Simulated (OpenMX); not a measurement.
## VO$_{2}$: 7 runs along one coordinate

System: VO$_{2}$ (C2/m, 3 atoms in the cell).
Method: Kohn-Sham DFT of a periodic cell, PBE, OpenMX 2013 PBE set, spin-polarised (OpenMX 3.8.5).

The 7 runs differ only in the geometry, by an even scaling of the cell at fixed fractional positions. The structure derives from a Materials Project entry.

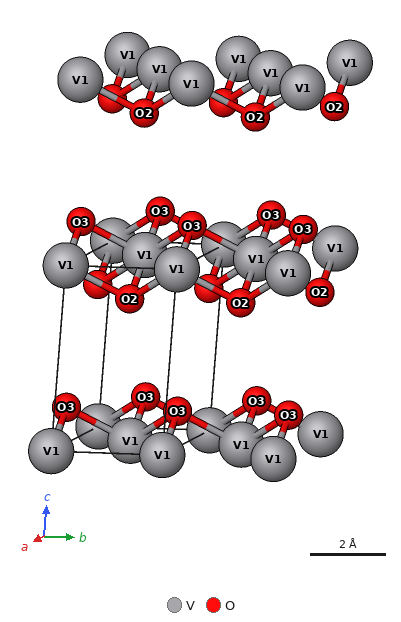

Figure 1. The structure of run 4 (ball-and-stick view of the cell 2 times as large as that of the calculation, set on its symmetry axes, repeated 1 × 2 × 2, seen slightly off an axis; atoms are numbered from 1 in the order of the input).

**Input of run 4**
```
System.CurrrentDirectory             ./
System.Name                          VO2
DATA.PATH                            ./DFT_DATA13
level.of.stdout                      1
level.of.fileout                     1
Species.Number                       2
<Definition.of.Atomic.Species
  V   V6.0-s3p2d2            V_PBE13
  O   O6.0-s2p2d1            O_PBE13
Definition.of.Atomic.Species>

Atoms.Number                         3
Atoms.SpeciesAndCoordinates.Unit     FRAC
<Atoms.SpeciesAndCoordinates
    1  V     0.0000000000    0.0000000000    0.0000000000   7.500  5.500
    2  O     0.2616710000    0.2616710000    0.7989200000   3.000  3.000
    3  O     0.7383290000    0.7383290000    0.2010800000   3.000  3.000
Atoms.SpeciesAndCoordinates>

Atoms.UnitVectors.Unit               Ang
<Atoms.UnitVectors
     2.5120750000   -1.5335970000    0.0000000000
     2.5120750000    1.5335970000    0.0000000000
    -1.5529080000    0.0000000000    4.8032290000
Atoms.UnitVectors>

scf.XcType                           GGA-PBE
scf.SpinPolarization                 on
scf.ElectronicTemperature            580.226
scf.energycutoff                     400.0
scf.maxIter                          160
scf.EigenvalueSolver                 band
scf.Kgrid                            11 11 7
scf.Mixing.Type                      rmm-diisk
scf.Init.Mixing.Weight               0.01
scf.Min.Mixing.Weight                0.001
scf.Max.Mixing.Weight                0.2
scf.Mixing.History                   40
scf.Mixing.StartPulay                15
scf.criterion                        1.0e-8
scf.stress.tensor                    on
MD.Type                              nomd
```

Command:
```bash
openmx VO2.dat -nt 1 > VO2.std
```

Run 2 has the same physical settings and fractional positions; its lattice vectors (Å) are:
```
   2.478124   -1.512870    0.000000
   2.478124    1.512870    0.000000
  -1.531920    0.000000    4.738313
```

**Results, with one run withheld**

| run | volume per atom (Å³) | free energy per atom, from the lowest run given (meV) |
| --- | --- | --- |
| 1 | 11.596 | 3.17 |
| 2 | 11.843 | ? |
| 3 | 12.090 | 0.00 |
| 4 | 12.336 | 7.03 |
| 5 | 12.583 | 18.98 |
| 6 | 12.830 | 35.32 |
| 7 | 13.077 | 55.60 |

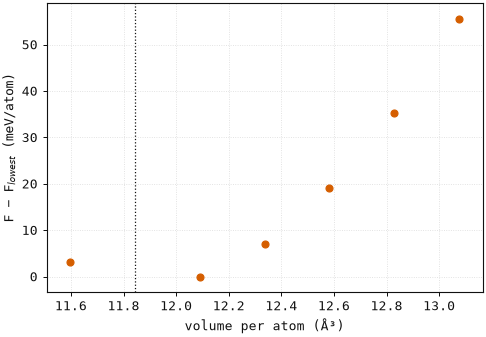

Figure 2. Free energy per atom of the runs given; the dotted line marks run 2.

Estimate the energy of run 2 from the others.

A cubic polynomial in V^(−2/3) (the Birch–Murnaghan form), fitted to the 6 runs given, misses them by at most 0.01 meV per atom. With x = V^(−2/3) − 0.18663 Å⁻², it reads F = 9.8009 − 4400.7 x + 4.1816e+05 x² + 6.2676e+05 x³ (meV per atom). At run 2 it gives −1.51 meV per atom, and the run itself gives −1.50. The fit has its minimum at 11.902 Å³ per atom, where V d²F/dV² gives 188 GPa. Cell shape and fractional positions are held, so this is the stiffness under even scaling; the relaxed bulk modulus wasn't computed and can be far lower in a crystal of layers, chains or molecules like this one.

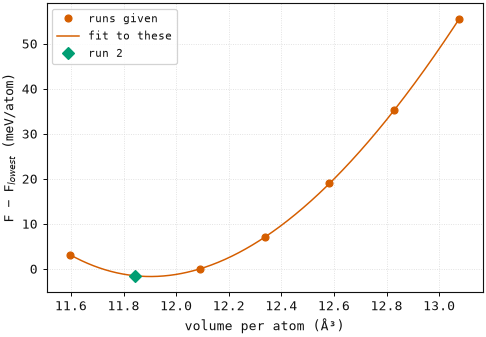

Figure 3. The fit and the withheld run.

**Some lines of the output (run 2)**
```
[...]
  Cell_Volume =    239.758978961125 (Bohr^3)
        Total energy (Hartree) at MD = 1
   kloop=0
   kloop=1
   kloop=423
```

Notes: With a small basis of atomic orbitals these values can differ much from converged plane-wave results.

Run times: 7 timed runs behind this (PBE single point; inputs of 3 atoms) took 3.8 to 4.1 min of wall time each (median 3.9 min), on one thread of Arm Neoverse V1. The hosts were shared with other jobs.
